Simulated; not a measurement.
# TiO2 (C2/c): further runs

Aim: see how the results for TiO2 move with the level of theory and the settings. Levels: RPBE, revPBE. Tasks: band structure.

Program: an electronic-structure code. These are calculated values, not measurements. Logs are shortened: lines on timing, memory, paths and dates and some standing lists are left out, and cuts for length are marked.

## Step 1: Starting point

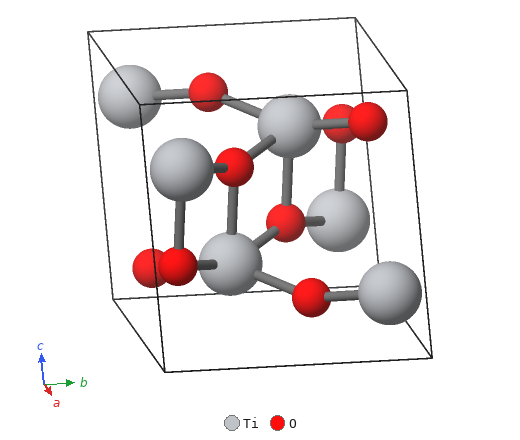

The structure, seen slightly off an axis (titanium light grey, oxygen red).

The cell is a database's computed one.

## Step 2: Band structure, RPBE

input.yaml reads:

```yaml
crystal:
  lattice:
    - [2.706034, -2.706655, 0.0]
    - [2.706034, 2.706655, 0.0]
    - [-2.633531, 0.0, 4.796637]
  atoms:
    - { symbol: Ti, position: [0.86589, 0.13411, 0.75] }
    - { symbol: Ti, position: [0.13411, 0.86589, 0.25] }
    - { symbol: O, position: [0.088755, 0.331221, 0.167149] }
    - { symbol: O, position: [0.911245, 0.668779, 0.832851] }
    - { symbol: O, position: [0.668779, 0.911245, 0.332851] }
    - { symbol: O, position: [0.331221, 0.088755, 0.667149] }
hamiltonian:
  xc: rpbe
  pseudopotentials: { kind: paw }
kpoints:
  mp_grid: { grid: [8, 8, 6] }
  band_path:
    path:
      - [[0.0, 0.0, 0.0], [-0.4612513445, -0.4612513445, 0.0808612034], [-0.5021272409, -0.5021272409, 0.252610114], [-0.5, -0.5, 0.5], [-0.5794315881, -0.4205684119, 0.5]]
      - [[-0.4205684119, 0.4205684119, 0.5], [0.0, 0.0, 0.5], [-0.4203754482, -0.4203754482, 0.9091122929], [-0.4978727591, -0.4978727591, 0.747389886]]
      - [[-0.5796245518, 0.4203754482, 0.0908877071], [-0.5387486555, 0.4612513445, -0.0808612034], [-0.5, 0.5, 0.0], [0.0, 0.0, 0.0], [-0.5, 0.0, 0.0]]
      - [[-0.5, 0.0, 0.5], [0.0, 0.0, 0.0]]
    npoints: 14
scf:
  occupations: { method: fermi_dirac, width: 0.05 }
  n_extra_bands: 15
output:
  forces: true
  stress: true
  eigenvalues: true
  fatbands: true
```

Potentials or basis: built-in PAW.

Run with:

```console
dft run input.yaml --threads 2 --pin off --max-ram 5632MiB --backend cpu --events-out ev --progress --plain --runs-dir out
```

Output:

```text
Warning: RAYON_NUM_THREADS=2 ignored (pool sized by the plan → 2); use --threads N
scf.n_extra_bands = 15 over 24 filled bands (N_el = 48.0): the run solves 39 bands
Engine: dft, x86_64-unknown-linux-gnu
Pseudopotentials: kind: paw
Pseudopotential: Ti, paw, valence charge 12, recommended cutoff 420 eV (normal), Ti.paw
Pseudopotential: O, paw, valence charge 6, recommended cutoff 420 eV (normal), O.paw
Functional definition: RPBE
  parameter kappa = 0.804
  parameter beta = 0.06672455060314922
  exchange = rpbe_x(kappa = kappa, mu = beta*pi^2/3)
  correlation = pbe_c(beta = beta)
Crystal: 6 atoms, lattice volume = 70.264 Å³
Basis set: ecut = 420 eV, 1363 PW (Γ), exchange–correlation on 54×54×80 points (8 copies of the dense FFT grid, shifted against one another)
Bands: 39, of which v1, the nominal top of the filled ones, is band 24 counted from 1 (23 counted from 0)
Symmetry: 4 space group operations
Space group: C2/c (ITA 15), of the structure as read, at distance tolerance 4.1e-5 Å
k-points: 114 of 384
Non-local potential: Ti, projectors of the file, l = 0: 3, l = 1: 2, l = 2: 3, l = 3: 1
Non-local potential: O, projectors of the file, l = 0: 2, l = 1: 2, l = 2: 1
PAW form: soft (Blöchl's): semilocal exchange-correlation on the pseudo side does not see the compensation charge
PAW frozen core: Ti, regenerated for the run's functional, and the local potential with it (the file was generated under x = pbe(κ = 0.804, μ = 0.2195149727645171), c = pbe(β = 0.06672455060314922))
PAW frozen core: O, regenerated for the run's functional, and the local potential with it (the file was generated under x = pbe(κ = 0.804, μ = 0.2195149727645171), c = pbe(β = 0.06672455060314922))
PAW one-centre angular grid: Ti, 590 points (default); XC on 64 Gauss nodes
PAW one-centre angular grid: O, 110 points (default); XC on 64 Gauss nodes
Initial density: superposition of atomic densities (neutral atoms: chi_scale 0, normalization atom), corrected by the library's trained network
Initial wavefunctions: pseudopotential atomic-orbital guess
Functional: x = rpbe, c = pbe(β = 0.06672455060314922)
SCF iter   1: F=—  HF=-7293.127826 eV  |F-HF|=—  |Δ(HF+E_count)|=         —  Δρ=5.58e-3  dr2=1.77e-2  ethr=1.77e-3  ⟨swp⟩=5.9  Hψ=18671  notcnv=0  defer=217
preconditioner: auto → Resta (q_TF=auto, 2.560 Å⁻¹)  ε∞=4.5  [insulator: Δε(μ)=2.163 eV  Ē_g=13.364 eV  σ=0.050 eV  W_gap=1.00  n_scr=18 (ndim 8)  ℏωp=25.1 eV  f_vac=0.106  D(μ)=0.00/eV (n_scr^D=0)  ε∞_Penn≈4.5]
SCF iter   2: F=—  HF=-7293.127909 eV  |F-HF|=—  |Δ(HF+E_count)|=   8.34e-5  Δρ=3.59e-3  dr2=5.17e-3  ethr=3.69e-5  ⟨swp⟩=2.9  Hψ=7716  notcnv=0  defer=975
SCF iter   3: F=—  HF=-7293.127811 eV  |F-HF|=—  |Δ(HF+E_count)|=   9.87e-5  Δρ=1.72e-3  dr2=1.37e-3  ethr=1.08e-5  ⟨swp⟩=2.1  Hψ=5581  notcnv=0  defer=975
SCF iter   4: F=—  HF=-7293.128257 eV  |F-HF|=—  |Δ(HF+E_count)|=   4.47e-4  Δρ=6.18e-4  dr2=2.30e-4  ethr=2.85e-6  ⟨swp⟩=1.9  Hψ=4884  notcnv=0  defer=975
SCF iter   5: F=—  HF=-7293.128365 eV  |F-HF|=—  |Δ(HF+E_count)|=   1.07e-4  Δρ=1.15e-4  dr2=1.32e-5  ethr=4.79e-7  ⟨swp⟩=2.1  Hψ=4876  notcnv=0  defer=975
SCF iter   6: F=—  HF=-7293.128337 eV  |F-HF|=—  |Δ(HF+E_count)|=   2.76e-5  Δρ=2.19e-5  dr2=4.40e-7  ethr=2.75e-8  ⟨swp⟩=2.0  Hψ=5291  notcnv=0  defer=975
SCF iter   7: F=-7293.128338 eV  HF=-7293.128338 eV  |F-HF|=3.03e-8  |Δ(HF+E_count)|=   1.38e-6  Δρ=4.10e-6  dr2=8.74e-9  ethr=2.08e-10  ⟨swp⟩=10.4  Hψ=21216  notcnv=0
SCF 1 converged in 7 iterations: F = -7293.128338 eV  dr2 = 8.74e-9
NSCF: frozen V_eff on 172 k-points
SCF converged after 7 iterations
Free energy (F): -7293.128338 eV
Harris-Foulkes:  -7293.128338 eV  (|F-HF|=3.03e-8)
Internal energy: -7293.128338 eV  (E = F + TS)
E sigma→0 (E₀):  -7293.128338 eV
Fermi energy:    8.185257 eV
--- Per-component energies (eV) ---
  E_band       = -468.727375
  E_kinetic    = 1246.270373
  E_local      = -3610.708669  (includes V_loc(G=0)·N_el)
  E_nonlocal   = 190.773097
  E_hartree    = 1400.556836
  E_xc         = -494.307078
  E_vxc        = -624.131340  (∫ρ·V_xc dr)
  E_paw        = -2735.461176  (= ΣΔE_a)
  E_vpaw       = -472.053171  (= ΣTr[D̂ρ^β])
  E_aug_tail   = 0.010088  (compensation charges beyond the density's cutoff)
  E_ewald      = -3290.073663
  E_core_change = -0.188145  (= ΣΔE_core)
  E_smearing   = -0.000000  (= −TS)
  E_closure    = 0.000000  (closes the sum)
  Σ components = -7293.128338   (vs F -7293.128338, Δ=0.00e0)
--- Forces (eV/Å), atoms counted from 1 ---
  atom   1  Ti     0.00000000    -0.04738704     0.00000000
  atom   2  Ti     0.00000000     0.04738704     0.00000000
  atom   3  O      0.00820458     0.03048675    -0.05737108
  atom   4  O     -0.00820458    -0.03048675     0.05737108
  atom   5  O     -0.00820458     0.03048675     0.05737108
  atom   6  O      0.00820458    -0.03048675    -0.05737108
  max |Σ_I F_I| component: 2.78e-17 eV/Å
--- Stress (GPa, compression-positive) ---
        2.580776       0.000000      -0.222434
        0.000000       2.545820       0.000000
       -0.222435       0.000000       3.137164
  P = ⅓ Tr σ = 2.7546 GPa (27.546 kbar)
--- Band table (eV; the first three rows and the last of 114) ---
  k-point 0: bands = ["-49.5220", "-49.4695", "-25.8799", "-25.6704", "-25.6698", "-25.6096", "-25.6071", "-25.5286", "-10.5315", "-9.5638", "-9.4531", "-9.1227", "3.2783", "3.3797", "3.3910", "3.7854", "5.0821", "5.1024", "5.1356", "6.2880", "6.3215", "6.3572", "6.6354", "6.6408", "9.1857", "9.8809", "10.9184", "10.9289", "10.9614", "10.9727", "11.8697", "12.1411", "12.1469", "13.2356", "14.6858", "19.4608", "20.7857", "23.3625", "23.3637"]
  k-point 1: bands = ["-49.5185", "-49.4731", "-25.8572", "-25.6765", "-25.6762", "-25.6038", "-25.6010", "-25.5521", "-10.4581", "-9.5745", "-9.4891", "-9.1598", "3.3459", "3.4001", "3.4202", "3.6571", "5.1041", "5.1132", "5.3453", "6.1287", "6.1533", "6.1859", "6.7661", "6.7693", "9.2293", "9.8311", "10.8202", "10.8331", "11.0652", "11.0726", "11.7863", "12.0787", "12.2109", "13.3026", "14.8761", "18.8210", "21.6325", "23.4725", "23.4764"]
  k-point 2: bands = ["-49.5089", "-49.4827", "-25.7948", "-25.6866", "-25.6862", "-25.6217", "-25.5910", "-25.5890", "-10.2586", "-9.7316", "-9.4583", "-9.2539", "3.4296", "3.4430", "3.5076", "3.5238", "5.1307", "5.1378", "5.6556", "5.8819", "5.9341", "5.9445", "6.9004", "6.9020", "9.3505", "9.6976", "10.7541", "10.7630", "11.1476", "11.1521", "11.7081", "11.9496", "12.3717", "13.0868", "15.6766", "17.8789", "22.8618", "23.0521", "23.7299"]
  k-point 113: bands = ["-49.4925", "-49.4925", "-25.8430", "-25.8430", "-25.7105", "-25.7105", "-25.5619", "-25.5619", "-9.2612", "-9.2612", "-8.9591", "-8.9591", "2.7826", "2.7826", "2.9741", "2.9741", "3.4612", "3.4612", "4.5188", "4.5188", "5.0994", "5.0994", "7.0470", "7.0470", "10.3477", "10.3477", "10.7888", "10.7888", "11.7937", "11.7937", "13.3805", "13.3805", "14.3113", "14.3113", "19.2007", "19.2007", "19.8217", "19.8217", "23.1200"]
```

Run time: 18 s. Hardware: 2 threads of Intel Xeon at 2.70GHz, shared host; peak memory 0.53 GiB.

What came out:

```
Free energy             : -7293.1283 eV
Pressure                : 2.8 GPa
Largest force           : 0.065 eV/Å
Band gap on the k mesh  : 2.12 eV, indirect (least direct gap 2.45 eV)
Band gap along the path : 2.08 eV, indirect (least direct gap 2.54 eV)
```

Forces in eV/Å, atoms in the order of the input:
```
Ti   0.000 -0.047  0.000
Ti   0.000  0.047  0.000
O    0.008  0.030 -0.057
O   -0.008 -0.030  0.057
O   -0.008  0.030  0.057
O    0.008 -0.030 -0.057
```

Levels at the corners of the path, in eV from the valence-band top:
```tsv
point	band 21	band 22	band 23	band 24	band 25	band 26	band 27	band 28
Γ	-0.78	-0.75	-0.47	-0.46	2.08	2.78	3.81	3.82
Y	-1.99	-1.53	-0.17	-0.09	3.25	3.33	3.44	3.79
F	-1.63	-1.52	-0.28	-0.17	3.32	3.47	3.48	3.60
L	-2.01	-2.01	-0.06	-0.06	3.24	3.24	3.68	3.68
I	-1.85	-1.85	-0.10	-0.10	3.21	3.21	3.63	3.63
I1	-1.85	-1.85	-0.10	-0.10	3.21	3.21	3.63	3.63
Z	-1.26	-1.26	-0.16	-0.16	2.42	2.42	3.64	3.64
H	-1.96	-1.74	-0.09	-0.08	3.19	3.23	3.47	3.78
F1	-1.63	-1.52	-0.28	-0.17	3.32	3.47	3.48	3.60
H1	-1.96	-1.74	-0.09	-0.08	3.19	3.23	3.47	3.78
Y1	-1.99	-1.53	-0.17	-0.09	3.25	3.33	3.44	3.79
X	-2.16	-1.86	-0.05	-0.04	3.22	3.26	3.51	3.85
Γ	-0.78	-0.75	-0.47	-0.46	2.08	2.78	3.81	3.82
N	-1.86	-0.91	-0.89	-0.65	3.21	3.36	3.38	3.61
M	-1.86	-0.90	-0.89	-0.65	3.07	3.45	3.49	3.50
Γ	-0.78	-0.75	-0.47	-0.46	2.08	2.78	3.81	3.82
```

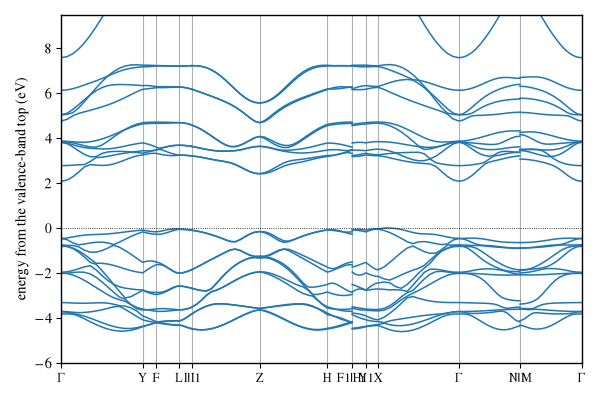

Bands along the path. Deeper bands lie below the picture.

Caveat: the pressure holds a Pulay correction of +0.6 GPa for the finite cutoff.

(Continued in part 2 of 2.)
